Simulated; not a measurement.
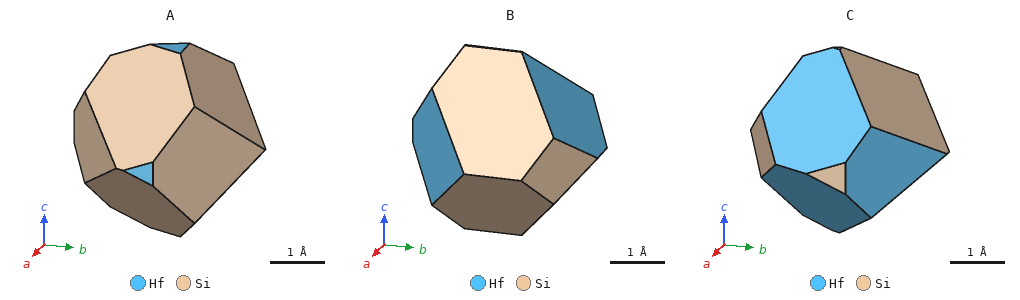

Computed Voronoi cells of the 3 sites of this structure, drawn to one scale and in one orientation; each face has the colour of the neighbour behind it.

HfSi2, space group Cmcm (No. 63), a = 3.672 Å, b = 14.570 Å, c = 3.641 Å, α = 90.00°, β = 90.00°, γ = 90.00°

```tsv
site	Wyckoff	x	y	z
Hf	4c	0.0000	0.1054	0.7500
Si1	4c	0.0000	0.4457	0.7500
Si2	4c	0.5000	0.2496	0.7500
```

Source: the end point of a relaxation in a fixed cell with DFT PBE, scalar-relativistic, plane waves, PAW.

### Which cell belongs to which site?

A is Hf (12 faces above 1 % of the solid angle, 16.5 Å³, mostly facing Si); B is Si2 (12 faces above 1 % of the solid angle, 16.2 Å³, mostly facing Si); C is Si1 (12 faces above 1 % of the solid angle, 16.0 Å³, facing Hf 60 %, Si 40 %).

A run of the PBE relaxation behind this (6 atoms in its input) took 2.3 min of wall time on one thread of Intel Xeon Platinum 8488C (Sapphire Rapids). The host was shared, and the program was a development build.
